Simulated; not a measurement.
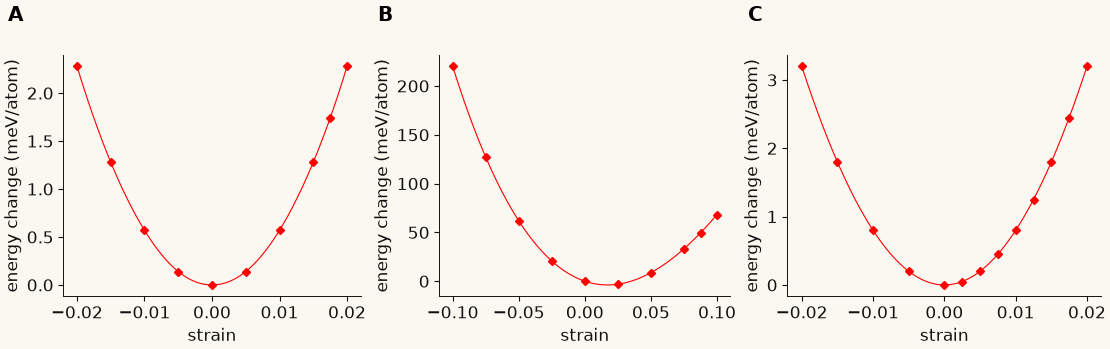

Each panel shows the energy change against strain for one of these solids: SiC, P6_3mc (No. 186), 10.3 Å³/atom, strain pattern [0, 0, 0, 0, 1, 0]; Sn, Fd-3m (No. 227), 34.2 Å³/atom, strain pattern [1, -1, 0, 0, 0, 0]; ZrS₂, P-3m1 (No. 164), 22.3 Å³/atom, strain pattern [1, 0, 0, 0, 0, 0].

Method: homogeneous strain of a crystal along one Voigt pattern with engineering shear, fractional coordinates fixed, by plane-wave density functional theory with PAW datasets, free energies less that of the undisturbed cell, pressure positive in compression; scalar-relativistic. Level: r2SCAN, no spin polarisation.

Which panel belongs to which solid?

A is SiC (energy change from 0.00 meV/atom to 2.28 meV/atom); B is ZrS₂ (energy change from −3 meV/atom to 220 meV/atom); C is Sn (energy change from 0.00 meV/atom to 3.20 meV/atom).

For Sn, limits of the calculation: reference crystal is not relaxed.

For ZrS₂, limits of the calculation: reference crystal is not relaxed.

Run times: 25 of the runs behind this (r2SCAN single point; inputs of 2 to 4 atoms) took 16 to 91 s of wall time each (median 60 s), on one thread of Intel Xeon at 2.5 GHz (Skylake/Cascade Lake). The hosts were shared with other jobs. The program was a development build.
